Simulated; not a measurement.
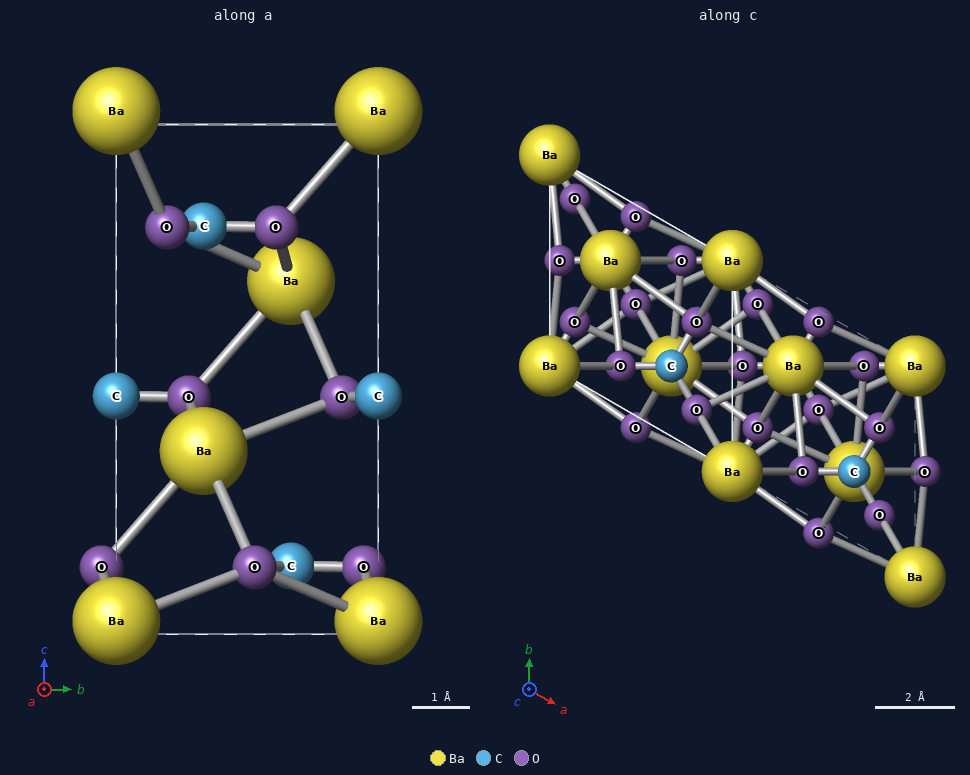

View along the a axis and along the c axis, drawn as a ball-and-stick model. One conventional unit cell is drawn solid; the view covers 2×1×1 cells.

BaCO3, space group R3m (No. 160), a = 5.36 Å, b = 5.36 Å, c = 9.03 Å, α = 90.00°, β = 90.00°, γ = 120.00°.

Run with DFT r2SCAN, scalar-relativistic, plane waves, PAW and these settings: plane waves up to 500 eV, k-points about 0.25 Å⁻¹ apart, Gaussian smearing of 0.02 eV, no spin polarisation.

> Does it come out as a metal, or with a gap?

An insulator at this level, with a gap of 5.21 eV, indirect; the smallest direct gap is 5.38 eV.

> What pressure does the calculation give for this cell?

The computed pressure is 0.0 GPa, close to zero.

The structure was taken from a structure listed in the Materials Project. Earlier steps of the study may have refined or changed the cell and positions. An electronic-structure calculation with the program was run on it.

Run time: the r2SCAN single point behind this (5 atoms in its input) took 77 s (wall time) on one thread (processor not recorded). The program was a development build.
